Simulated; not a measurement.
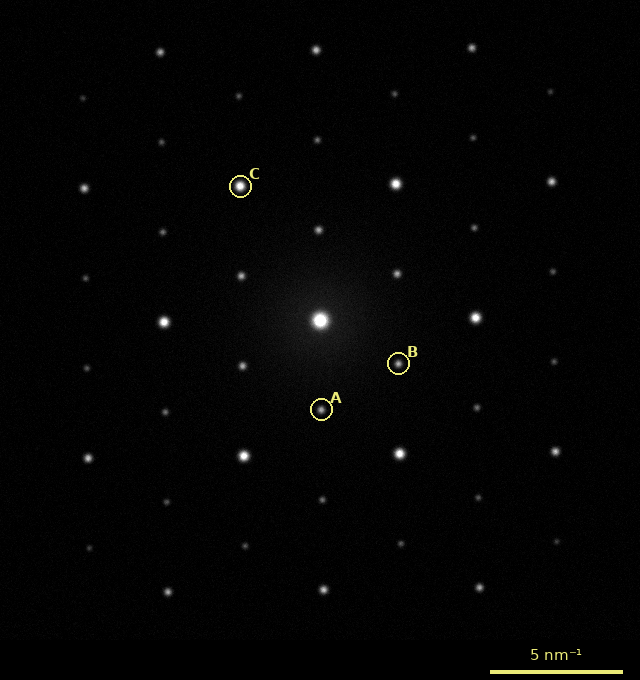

The pattern is a kinematic simulation for 120 kV electrons (no multiple scattering; isotropic B = 0.8 Å²). The zone axis points towards the electron source and the pattern is seen from the source side.

The sample is InCuO2, space group P6_3/mmc (No. 194), a = 3.38 Å, c = 11.55 Å (hexagonal axes). Structure: the input geometry of an electronic-structure calculation (not necessarily at equilibrium).

Spot A is indexed -1 0 0 and spot B 0 -1 0.

### Index the other marked spot.

C = −A − B = 1 1 0 (d = 1.692 Å).

### Find the zone axis.

The cross product of A and B is parallel to [001]; every spot obeys hu + kv + lw = 0.

### What are the spacings of A and B and the angle between them?

d(A) = 2.930 Å, d(B) = 2.930 Å, and the angle is 60.0°.

Cost: the calculation behind this (8 atoms in its input) took 67 s of wall time on 2 threads (processor not recorded). The program was a development build.
